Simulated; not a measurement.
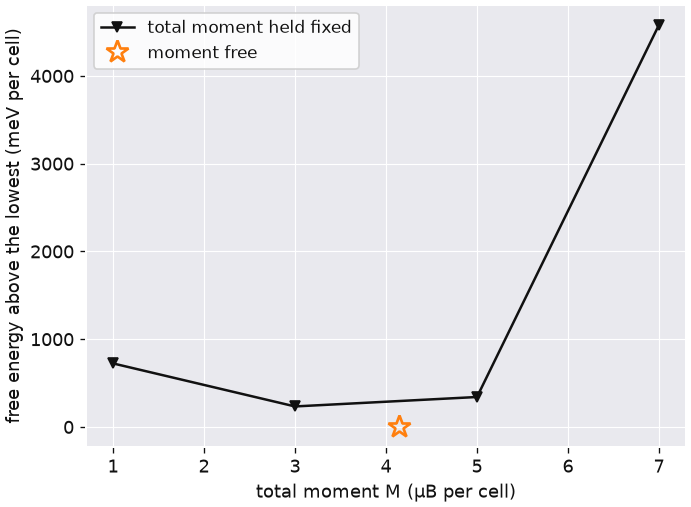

Fixed-spin-moment scan.
The run: MnPt (P4/mmm, 2 atoms in the cell), by DFT, PBE, PAW, plane waves, scalar-relativistic; cutoff 420 eV, 9×9×7 k-mesh, Gaussian smearing of 0.05 eV, collinear spins.

### Which total moment is preferred in this cell?

Among the held moments the energy is lowest at M = 3 μB. The best free run ends at M = 4.1 μB, at or below every held value. Antiparallel orders weren't tried, and these are the states found from these starts; lower ones may exist.

Run times: 6 timed runs behind this (inputs of 2 atoms) needed 2.2 to 5.2 s of wall time each (median 2.5 s), on 2 threads (processor not recorded). The program was a development build.
